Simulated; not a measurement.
**Na11Se12: nudged elastic band (part 3 of 3)**

The same run, continued: Na11Se12 (defect cell, 23 atoms in the cell); DFT PBEsol, scalar-relativistic, plane waves, PAW, no spin polarisation; cutoff 420 eV, 3×3×2 k-mesh, Gaussian smearing of 0.05 eV. The structure derives from a Materials Project entry. It belongs to a series of runs on one base structure; here: band between the two ends.

Geometry of the input (Å; fractional positions):
```
6.9883  -4.0347  0.0000
-6.9883  -4.0347  0.0000
0.0000  0.0000  -10.5335
Na 0.0000  1.0000  0.0000
Na 0.3333  0.6667  0.0000
Na 0.6667  0.3333  0.5000
Na 0.0000  1.0000  0.5000
Na 0.3333  0.6667  0.5000
Na 0.9863  0.3333  0.7619
Na 0.3471  1.0137  0.7619
Na 0.6667  0.6529  0.7619
Na 0.3471  0.3333  0.2381
Na 0.6667  1.0137  0.2381
Na -0.0137  0.6529  0.2381
Se 1.0069  0.3333  0.3651
Se 0.3264  0.9931  0.3651
Se 0.6667  0.6736  0.3651
Se 0.3217  0.3333  0.8658
Se 0.6667  0.9883  0.8658
Se 0.0117  0.6783  0.8658
Se 0.3264  0.3333  0.6349
Se 0.6667  0.9931  0.6349
Se 0.0069  0.6736  0.6349
Se 1.0117  0.3333  0.1342
Se 0.3217  0.9883  0.1342
Se 0.6667  0.6783  0.1342
```

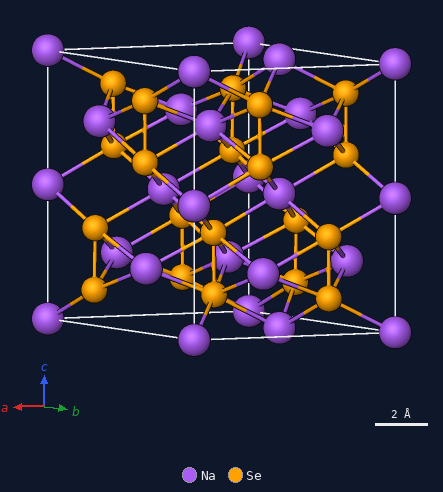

**Figure 1.** The input geometry (ball-and-stick view of the cell of the calculation, seen at an oblique angle).

## Output, continued
```
  k-point 2: bands = ["-46.7562", "-46.6238", "-46.5528", "-46.5527", "-46.5034", "-46.4491", "-46.4490", "-46.3244", "-46.3244", "-46.3210", "-46.3209", "-42.7891", "-42.7074", "-42.7051", "-42.7051", "-42.7012", "-42.6917", "-42.6917", "-42.6908", "-42.6486", "-42.6439", "-42.6422", "-42.6240", "-42.6239", "-42.6224", "-42.6224", "-42.6182", "-42.6182", "-42.6169", "-42.6169", "-42.5982", "-42.5982", "-42.5872", "-42.5872", "-42.5771", "-42.5770", "-42.5691", "-42.5629", "-42.5628", "-42.5535",
      "-42.5535", "-42.5504", "-42.5480", "-42.5480", "-42.5447", "-42.5200", "-42.5089", "-42.4664", "-42.4656", "-42.4349", "-42.4346", "-42.4090", "-42.4090", "-42.4088", "-42.4088", "-42.3740", "-42.3739", "-42.3726", "-42.3726", "-42.3576", "-42.3576", "-42.3569", "-42.3569", "-42.3398", "-42.3385", "-42.3294", "-42.3294", "-42.3288", "-42.3288", "-42.3029", "-42.3018", "-18.8742", "-18.8492", "-18.8267", "-18.7185", "-18.7077", "-18.7058", "-18.6516", "-18.6501", "-18.6478",
      "-18.6472", "-18.6359", "-18.6354", "-18.6047", "-18.5996", "-18.5865", "-18.5608", "-18.5595", "-18.5451", "-18.5421", "-18.5322", "-18.5315", "-18.4270", "-18.4256", "-18.4174", "-18.4170", "-18.4162", "-18.4155", "-18.4105", "-18.4097", "-18.4092", "-18.4076", "-18.4070", "-18.4063", "-9.0051", "-8.8914", "-8.8488", "-8.7746", "-8.7485", "-8.7318", "-6.6308", "-6.4484", "-6.3910", "-6.1873", "-6.1615", "-6.0844", "0.1234", "0.3496", "0.4594", "0.6561",
      "0.8947", "1.3310", "1.4157", "1.5676", "1.6271", "1.8267", "1.9193", "2.0137", "2.0524", "2.1205", "2.1910", "2.3444", "2.4054", "2.5443", "2.7368", "3.0539", "3.2777", "3.4043", "3.5361", "3.6758", "3.7433", "3.7865", "4.1373", "4.3226", "4.4971", "4.5864", "5.7193", "6.3061", "6.4110", "6.9709", "7.1263", "7.2812", "7.6921", "7.8298", "8.3322", "8.8099", "9.0868", "9.3742", "9.6520", "9.7686",
      "9.8478", "9.9742", "10.0590", "10.1468", "10.3019", "10.5587", "10.9285", "11.0063", "11.0841", "11.1822", "11.3665", "11.4003", "11.4488", "11.6042", "11.6850"]
  k-point 9: bands = ["-46.7562", "-46.6238", "-46.5528", "-46.5527", "-46.5034", "-46.4491", "-46.4490", "-46.3244", "-46.3244", "-46.3210", "-46.3209", "-42.7891", "-42.7074", "-42.7051", "-42.7051", "-42.7012", "-42.6917", "-42.6917", "-42.6908", "-42.6486", "-42.6439", "-42.6422", "-42.6240", "-42.6239", "-42.6224", "-42.6224", "-42.6182", "-42.6182", "-42.6169", "-42.6169", "-42.5982", "-42.5982", "-42.5872", "-42.5872", "-42.5771", "-42.5770", "-42.5691", "-42.5629", "-42.5628", "-42.5535",
      "-42.5535", "-42.5504", "-42.5480", "-42.5480", "-42.5447", "-42.5200", "-42.5089", "-42.4664", "-42.4656", "-42.4349", "-42.4346", "-42.4090", "-42.4090", "-42.4088", "-42.4088", "-42.3740", "-42.3739", "-42.3726", "-42.3726", "-42.3576", "-42.3576", "-42.3569", "-42.3569", "-42.3398", "-42.3385", "-42.3294", "-42.3294", "-42.3288", "-42.3288", "-42.3029", "-42.3018", "-18.8742", "-18.8492", "-18.8267", "-18.7185", "-18.7077", "-18.7058", "-18.6509", "-18.6507", "-18.6484",
      "-18.6468", "-18.6359", "-18.6354", "-18.6046", "-18.5996", "-18.5865", "-18.5615", "-18.5586", "-18.5453", "-18.5420", "-18.5321", "-18.5316", "-18.4273", "-18.4253", "-18.4174", "-18.4171", "-18.4164", "-18.4150", "-18.4109", "-18.4095", "-18.4094", "-18.4076", "-18.4069", "-18.4063", "-8.9458", "-8.9130", "-8.8178", "-8.8164", "-8.7656", "-8.7605", "-6.4668", "-6.3637", "-6.3257", "-6.3050", "-6.2617", "-6.1848", "0.5493", "0.7072", "0.7207", "0.8287",
      "0.8961", "0.9176", "1.1224", "1.1915", "1.3350", "1.3812", "1.8830", "1.8929", "1.9348", "2.0170", "2.0945", "2.1424", "2.3320", "2.4440", "3.3735", "3.5232", "3.5416", "3.5819", "3.8802", "3.9616", "4.0193", "4.0489", "4.1444", "4.1560", "4.2639", "4.3767", "6.0408", "6.2333", "6.2458", "6.3733", "6.5218", "6.5915", "8.0281", "8.1162", "8.6165", "8.7494", "9.2475", "9.4669", "9.7433", "9.7499",
      "9.8935", "9.9252", "10.2761", "10.2990", "10.3672", "10.5524", "10.7588", "10.8582", "11.1145", "11.1646", "11.2581", "11.3902", "11.4519", "11.5264", "11.6111"]
this run last wrote the band of iteration 12 to [file]; this run last wrote the band within `neb.f_tol` of iteration 11 to [file]
--- NEB band (3 images, 12 band iterations, 131 SCF iterations) ---
  forward barrier  = 0.379707 eV
  backward barrier = 0.513416 eV
  lagrangian_above_aufbau_ev (what the smearing adds, to first order; not taken off the barriers): saddle image -0.010465 eV, end points -0.011711 and -0.013295 eV
  climbing image's point = of an order that was not read
  energies are F+E_penalty+E_count in eV, relative to image 0
  image     s (Å)  Δ vs image 0  max|band force component| (eV/Å)
      0    0.0000      0.000000                                 —
  *   1    1.8002      0.379707                          8.156e-3
      2    3.6368     -0.133708                                 —
  climbing-image geometry (image 1):
  cell:  # Å, volume = 593.9987 Å³
    - [6.9882872363, -4.034689517, 0.0]
    - [-6.9882872363, -4.034689517, 0.0]
    - [0.0, 0.0, -10.5335469891]
  atoms:
    - { symbol: Na, position: [0.005833965187193313, 1.0020721255095417, -0.00020235015446228946] }
    - { symbol: Na, position: [0.3353999670324588, 0.6725013787698841, -0.00019265037310559283] }
    - { symbol: Na, position: [0.6689555105700211, 0.33562348466754743, 0.503618225936083] }
    - { symbol: Na, position: [0.008192899216482918, 1.0030709490250467, 0.50622308591313] }
    - { symbol: Na, position: [0.33640431991416486, 0.6748584217894646, 0.5062107861351587] }
    - { symbol: Na, position: [0.9875852932473617, 0.34137980815516694, 0.7499518006789793] }
    - { symbol: Na, position: [0.47920364284956996, 1.1458730392109082, 0.8960032526118584] }
    - { symbol: Na, position: [0.6746973111097135, 0.6542438560194325, 0.7499526813479211] }
    - { symbol: Na, position: [0.3403449545716385, 0.33054551094310913, 0.24193061755671913] }
    - { symbol: Na, position: [0.6638768864701565, 1.0070113561973189, 0.24193155979346034] }
    - { symbol: Na, position: [-0.02293386119241736, 0.6437308032906193, 0.24321677491770446] }
    - { symbol: Se, position: [1.0063924708643026, 0.3304826581952574, 0.36319483040264144] }
    - { symbol: Se, position: [0.33304205821608884, 0.9997273909042503, 0.36964697636665894] }
    - { symbol: Se, position: [0.6638477010760234, 0.6730718551046714, 0.3631936445468511] }
    - { symbol: Se, position: [0.3121181259902325, 0.357452830001723, 0.8602293052632857] }
    - { symbol: Se, position: [0.690758617463178, 0.978780136191722, 0.8602274950049346] }
    - { symbol: Se, position: [0.021389121090565955, 0.6880264160178413, 0.8659117145480896] }
    - { symbol: Se, position: [0.3348847748311943, 0.3433045752581716, 0.6318658257976961] }
    - { symbol: Se, position: [0.6766146793953806, 1.0015420580233902, 0.6318632665718379] }
    - { symbol: Se, position: [0.014108953219702569, 0.6807577051663001, 0.6372589034359654] }
    - { symbol: Se, position: [1.0035935578803041, 0.32881391900020873, 0.13155314565561935] }
    - { symbol: Se, position: [0.30348962800346896, 0.9701781762097161, 0.1398592526149248] }
    - { symbol: Se, position: [0.662199423093215, 0.670284879498709, 0.13155185542804967] }
```

## The last band as extended XYZ (Å, eV, eV/Å)
```
23
Lattice="6.9883 -4.0347 0.0000 -6.9883 -4.0347 0.0000 0.0000 0.0000 -10.5335" Properties=species:S:1:pos:R:3:forces:R:3 image=0 energy=-81341.98067
Na   -6.9883   -4.0347    0.0000    0.0000   0.0000   0.0000
Na   -2.3294   -4.0347    0.0000    0.0000   0.0000   0.0000
Na    2.3294   -4.0347   -5.2668    0.0000   0.0000   0.0000
Na   -6.9883   -4.0347   -5.2668    0.0000   0.0000   0.0000
Na   -2.3294   -4.0347   -5.2668    0.0000   0.0000   0.0000
Na    4.5628   -5.3241   -8.0259   -0.0039   0.0023   0.0007
Na   -4.6589   -5.4905   -8.0259    0.0000  -0.0045   0.0007
Na    0.0961   -5.3241   -8.0259    0.0039   0.0023   0.0007
Na    0.0961   -2.7453   -2.5077    0.0039  -0.0023  -0.0007
Na   -2.4255   -6.7800   -2.5077   -0.0039  -0.0023  -0.0007
Na   -4.6589   -2.5789   -2.5077    0.0000   0.0045  -0.0007
Se    4.7072   -5.4075   -3.8456    0.0014  -0.0008   0.0066
Se   -4.6589   -5.3237   -3.8456    0.0000   0.0016   0.0066
Se   -0.0484   -5.4075   -3.8456   -0.0014  -0.0008   0.0066
Se   -0.0814   -2.6428   -9.1201   -0.0010   0.0006  -0.0040
Se   -2.2480   -6.6775   -9.1201    0.0010   0.0006  -0.0040
Se   -4.6589   -2.7838   -9.1201    0.0000  -0.0011  -0.0040
Se   -0.0484   -2.6619   -6.6879   -0.0014   0.0008  -0.0066
Se   -2.2811   -6.6966   -6.6879    0.0014   0.0008  -0.0066
Se   -4.6589   -2.7456   -6.6879    0.0000  -0.0016  -0.0066
Se    4.7403   -5.4266   -1.4134    0.0010  -0.0006   0.0040
Se   -4.6589   -5.2856   -1.4134    0.0000   0.0011   0.0040
Se   -0.0814   -5.4266   -1.4134   -0.0010  -0.0006   0.0040
23
Lattice="6.9883 -4.0347 0.0000 -6.9883 -4.0347 0.0000 0.0000 0.0000 -10.5335" Properties=species:S:1:pos:R:3:forces:R:3 image=1 energy=-81341.60096
Na   -6.9620   -4.0666    0.0021   -0.0012   0.0003   0.0017
Na   -2.3558   -4.0666    0.0020    0.0014   0.0001   0.0014
Na    2.3294   -4.0532   -5.3049    0.0000  -0.0009   0.0009
Na   -6.9525   -4.0801   -5.3323    0.0005  -0.0006  -0.0003
Na   -2.3652   -4.0801   -5.3322   -0.0005  -0.0007  -0.0003
Na    4.5159   -5.3620   -7.8997    0.0049  -0.0047  -0.0033
Na   -4.6589   -6.5567   -9.4381   -0.0003   0.0020  -0.0013
Na    0.1429   -5.3619   -7.8997   -0.0045  -0.0054  -0.0034
Na    0.0685   -2.7068   -2.5484    0.0033  -0.0012  -0.0005
Na   -2.3979   -6.7415   -2.5484   -0.0035  -0.0007  -0.0006
Na   -4.6588   -2.5047   -2.5619    0.0003   0.0071  -0.0031
Se    4.7235   -5.3939   -3.8257   -0.0049   0.0014   0.0001
Se   -4.6590   -5.3773   -3.8937    0.0003  -0.0035   0.0001
Se   -0.0645   -5.3941   -3.8257    0.0046   0.0017   0.0000
Se   -0.3168   -2.7015   -9.0613   -0.0074   0.0021   0.0045
Se   -2.0128   -6.7361   -9.0612    0.0082   0.0017   0.0046
Se   -4.6587   -2.8623   -9.1211   -0.0008   0.0004  -0.0020
Se   -0.0588   -2.7363   -6.6558   -0.0022   0.0039  -0.0012
Se   -2.2707   -6.7708   -6.6558    0.0024   0.0035  -0.0013
Se   -4.6587   -2.8036   -6.7126   -0.0004  -0.0040   0.0016
Se    4.7156   -5.3758   -1.3857   -0.0028   0.0011  -0.0001
Se   -4.6590   -5.1389   -1.4732    0.0004  -0.0055   0.0025
Se   -0.0565   -5.3762   -1.3857    0.0022   0.0020  -0.0001
23
Lattice="6.9883 -4.0347 0.0000 -6.9883 -4.0347 0.0000 0.0000 0.0000 -10.5335" Properties=species:S:1:pos:R:3:forces:R:3 image=2 energy=-81342.11438
Na   -6.9305   -4.0681    0.1087    0.0023  -0.0013   0.0040
Na   -2.3873   -4.0681    0.1087   -0.0023  -0.0013   0.0040
Na    2.3294   -3.9679   -5.3754    0.0000   0.0026  -0.0040
Na   -6.9305   -4.0681   -5.3754    0.0023  -0.0013  -0.0040
Na   -2.3873   -4.0681   -5.3754   -0.0023  -0.0013  -0.0040
Na    4.6589   -5.3796   -7.9002    0.0000   0.0000   0.0000
Na   -4.6589   -8.0026  -10.4249    0.0000   0.0026   0.0040
Na    0.0000   -5.3796   -7.9002    0.0000   0.0000   0.0000
Na   -0.0203   -2.7015   -2.6334    0.0104   0.0060   0.0000
Na   -2.3091   -6.7362   -2.6334   -0.0104   0.0060   0.0000
Na   -4.6589   -2.6663   -2.6334    0.0000  -0.0120   0.0000
Se    4.6589   -5.3796   -3.8603    0.0000   0.0000   0.0048
Se   -4.6589   -5.3796   -3.8504    0.0000   0.0000   0.0016
Se    0.0000   -5.3796   -3.8603    0.0000   0.0000   0.0048
Se   -0.0403   -2.7130   -9.1035    0.0022   0.0013  -0.0052
Se   -2.2892   -6.7477   -9.1035   -0.0022   0.0013  -0.0052
Se   -4.6589   -2.6433   -9.1035    0.0000  -0.0026  -0.0052
Se   -0.0403   -2.7130   -6.6968    0.0022   0.0013   0.0052
Se   -2.2892   -6.7477   -6.6968   -0.0022   0.0013   0.0052
Se   -4.6589   -2.6433   -6.6968    0.0000  -0.0026   0.0052
Se    4.6589   -5.3796   -1.4065    0.0000   0.0000  -0.0048
Se   -4.6589   -5.3796   -1.4164    0.0000   0.0000  -0.0016
Se    0.0000   -5.3796   -1.4065    0.0000   0.0000  -0.0048
```

Run time: the PBEsol path search behind this (23 atoms in its input) took 7.5 min (wall time) on 4 threads of Arm Neoverse V2, with a peak memory of 3 GiB. The command was `dft run input.yaml --threads 4 --pin off --max-ram 9216MiB --backend cpu --events-out ev --progress --plain --runs-dir out`. The host was shared with other jobs. The program was a development build.
